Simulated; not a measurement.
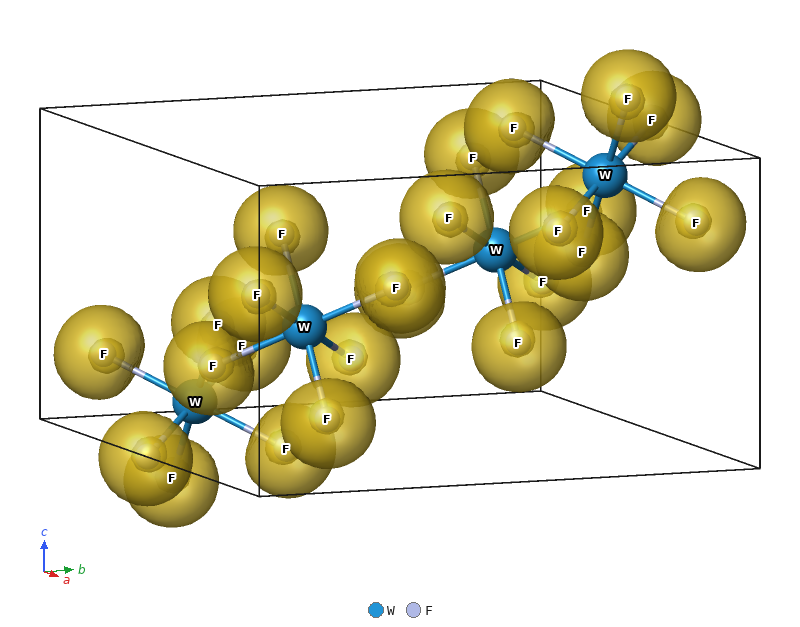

WF6. Isosurface of the ELF at 0.7 (yellow), seen slightly off an axis. Only the valence region is drawn (cores and ρ < 0.01 e/Å³ removed). Sticks mark near contacts.

Space group Pnma; a cell that goes back to a database of computed crystals (as listed there, or changed since), not necessarily the ambient phase; started from the database_62 prototype, which need not be the ambient phase.

These are results of DFT PBE, scalar-relativistic, plane waves, PAW, not measurements.

Core electrons are frozen (PAW), and the valence fields are smoothed inside the atomic spheres.

```xyz
28
Lattice="10.4517 0.0000 0.0000 0.0000 9.4880 0.0000 0.0000 0.0000 5.5232" Properties=species:S:1:pos:R:3 pbc="T T T"
W     3.8104    7.1160    3.1329
W     1.4155    2.3720    0.3713
W     6.6413    2.3720    2.3903
W     9.0362    7.1160    5.1519
F     7.7013    3.6851    3.1591
F     7.9762    5.8029    0.3975
F     2.7504    8.4292    2.3642
F     2.4755    1.0589    5.1258
F    10.1235    7.1160    1.1313
F     5.5540    2.3720    3.8929
F     0.3282    2.3720    4.3919
F     4.8977    7.1160    1.6303
F     7.9438    7.1160    3.6510
F     7.7337    2.3720    0.8894
F     2.5079    2.3720    1.8722
F     2.7180    7.1160    4.6338
F    10.0994    8.4246    4.3789
F     5.5782    1.0634    1.6173
F     0.3523    3.6806    1.1444
F     4.8735    5.8074    3.9060
F     0.3523    1.0634    1.1444
F     4.8735    8.4246    3.9060
F    10.0994    5.8074    4.3789
F     5.5782    3.6806    1.6173
F     7.9762    8.4292    0.3975
F     7.7013    1.0589    3.1591
F     2.4755    3.6851    5.1258
F     2.7504    5.8029    2.3642
```

**Where are the electrons localised?**

The surface consists of 24 regions wrapped around F (the valence shell of each), counted in one cell of 28 atoms. Regions shared between cells count once.

Values along some short contacts:
W–F (1.85 Å): the ELF peaks at about 0.75 in the valence shell of F, 0.5 Å from its nucleus, and drops to about 0.25 between the two atoms; no shared electron pair shows on this line.

**Metal or insulator at this level of theory?**

It is gapped, with a Kohn–Sham gap of 5.2 eV at the computed k-points (the band edges may lie off the mesh, which would make the gap smaller).

The PBE cell relaxation behind this (28 atoms in its input) needed 90 s (wall time) on 4 threads of Intel Xeon Platinum 8488C (Sapphire Rapids), with a peak memory of 2.6 GiB. Launch command: `dft run input.yaml --threads 4 --pin off --max-ram 10240MiB --backend cpu --events-out ev --progress --plain --runs-dir out`. The host was shared with other jobs. The program was a development build.
